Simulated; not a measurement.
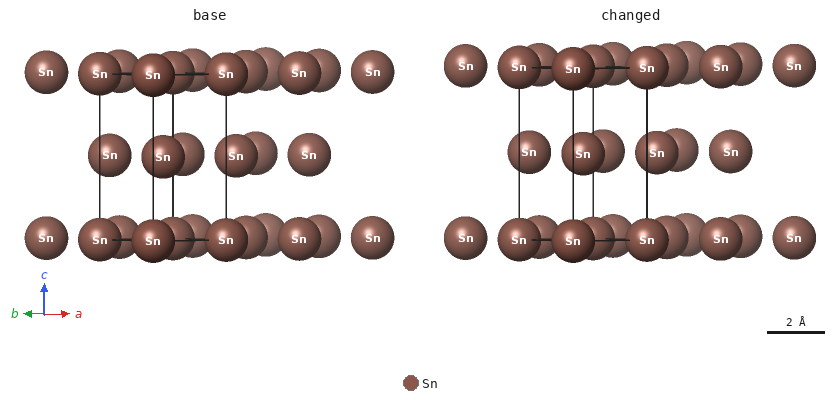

Left: a symmetric starting cell of Sn. Right: the same structure after one change, at the same scale. Style: spheres-only. Shown: the conventional cell (2 times the calculation's cell), repeated 3 × 2 × 1 with one cell outlined, from a free direction. Lengths and directions refer to the drawn axes.

All numbers below come from DFT PBE, scalar-relativistic, plane waves, PAW. (plane-wave cutoff 420 eV; k-point mesh 18 × 18 × 18; occupations gaussian; smearing width 0.1 eV; no spin polarisation)

Q: What distinguishes the right structure from the left one?

A: The cell is strained by +3.8 % along c and +0.8 % across it (volume +5.6 %), the atoms keeping their fractional coordinates. No relaxation follows. The starting cell wasn't computed here and needn't be at equilibrium, so the pressure needn't be due to the change alone.

Q: And its effect?

A: The pressure is −3.2 GPa (not all of it need come from the change, since the unchanged cell can be under pressure at this level too). The principal stresses (compression positive) are −5.0 GPa along c and −2.3 GPa across it. All forces vanish by symmetry. Among the bonded contacts that change: Sn–Sn 3.182 → 3.208 Å. The space group stays I4/mmm (No. 139).

The PBE single point behind this took 11 s (wall time) on one thread (processor not recorded). The program was a development build.
